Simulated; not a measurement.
```
CELL_PARAMETERS angstrom
4.55070 0.00000 0.00000
0.00000 4.55070 0.00000
0.00000 0.00000 4.55070
ATOMIC_POSITIONS crystal
Fe 0.13652 0.13652 0.13652
Fe 0.36348 0.86348 0.63652
Fe 0.63652 0.36348 0.86348
Fe 0.86348 0.63652 0.36348
Si 0.84240 0.84240 0.84240
Si 0.65760 0.15760 0.34240
Si 0.34240 0.65760 0.15760
Si 0.15760 0.34240 0.65760
```

Space group P2₁3; computed pressure about −14 GPa in this cell; computed without spin polarisation.

Level of theory: DFT PBE, scalar-relativistic, plane waves, PAW.

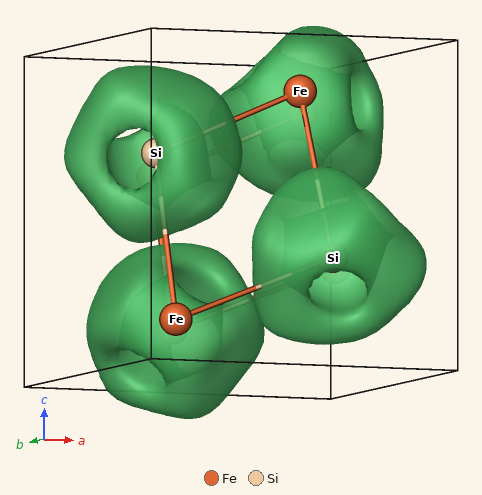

FeSi. Isosurface of the electron localisation function at 0.55 (green), seen at an oblique angle. Core shells and regions of very low density are left out. Sticks mark near contacts.

Core electrons are frozen (PAW), and the valence fields are smoothed inside the atomic spheres.

Question: Describe the localisation domains.

Answer: At this value the surface marks out four regions wrapped around Si (the valence shell of each), counted in one cell of 8 atoms. Regions shared between cells count once. Along the contacts the grid gives the following. Fe–Si (2.32 Å): the ELF peaks at about 0.70 in the valence shell of Si, 0.9 Å from its nucleus, and is about 0.45 at the midpoint. Fe–Si (2.37 Å): the ELF peaks at about 0.70 in the valence shell of Si, 0.9 Å from its nucleus, and is about 0.50 at the midpoint.

Timing: the PBE single point behind this (8 atoms in its input) needed 7.5 min of wall time on 4 threads of AMD EPYC 7R43 (Zen 3), with a peak memory of 5.8 GiB. The command was `dft run input.yaml --threads 4 --pin off --max-ram 8192MiB --backend cpu --events-out ev --progress --plain --runs-dir out`. The host was shared, and the program was a development build.
